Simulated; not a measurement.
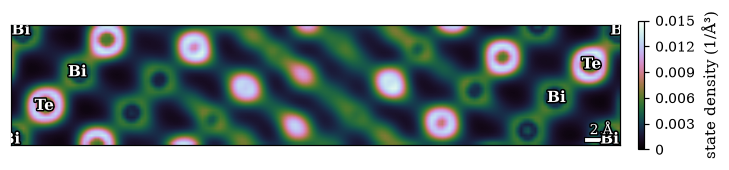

Bi4Te3. Density of the Kohn–Sham states from −3.6 to −1.8 eV about the Fermi level (the middle third of the occupied valence band), scaled to one electron a cell: a map on the (111) plane of the conventional cell.

Space group R-3m; not relaxed (largest force 0.4 eV/Å). Spin-orbit coupling, left out here, splits and shifts the levels of such heavy elements, by tenths of an eV up to several eV.

Method: DFT PBE, scalar-relativistic, plane waves, PAW.

In a PAW calculation such maps are meaningful between the atoms, not at the nuclei.

```cif
data_structure
_symmetry_space_group_name_H-M 'P 1'
_symmetry_Int_Tables_number 1
_cell_length_a 4.4510
_cell_length_b 4.4510
_cell_length_c 41.8880
_cell_angle_alpha 90.000
_cell_angle_beta 90.000
_cell_angle_gamma 120.000
_cell_volume 718.68
loop_
_atom_site_label
_atom_site_type_symbol
_atom_site_fract_x
_atom_site_fract_y
_atom_site_fract_z
_atom_site_occupancy
Bi1 Bi 0.00000 0.00000 0.71717 1
Bi2 Bi 0.66667 0.33333 0.05050 1
Bi3 Bi 0.33333 0.66667 0.38383 1
Bi4 Bi 0.66667 0.33333 0.61617 1
Bi5 Bi 0.33333 0.66667 0.94950 1
Bi6 Bi 0.00000 0.00000 0.28283 1
Bi7 Bi 0.66667 0.33333 0.47933 1
Bi8 Bi 0.33333 0.66667 0.81267 1
Bi9 Bi 0.00000 0.00000 0.14600 1
Bi10 Bi 0.00000 0.00000 0.85400 1
Bi11 Bi 0.66667 0.33333 0.18733 1
Bi12 Bi 0.33333 0.66667 0.52067 1
Te1 Te 0.66667 0.33333 0.33333 1
Te2 Te 0.33333 0.66667 0.66667 1
Te3 Te 0.00000 0.00000 0.00000 1
Te4 Te 0.66667 0.33333 0.75937 1
Te5 Te 0.00000 0.00000 0.42603 1
Te6 Te 0.33333 0.66667 0.09270 1
Te7 Te 0.66667 0.33333 0.90730 1
Te8 Te 0.00000 0.00000 0.57397 1
Te9 Te 0.33333 0.66667 0.24063 1
```

> What is the character of these states?

Löwdin projections on the PAW files' atomic orbitals give Te 5p (55 %) and Bi 6p (40 %).
In space (atomic cells sized by Bader volumes) the density divides as Te about 60 % and Bi about 40 %.

Of two timed runs behind this (inputs of 7 atoms), the shorter took 3.1 min of wall time and the longer 4.3 min, on 2 threads of Arm Neoverse N1. Launch command: `dft run input.yaml --threads 2 --pin off --max-ram 4096MiB --backend cpu --events-out ev --progress --plain --runs-dir out`. The hosts were shared, so the times are rough. The program was a development build.
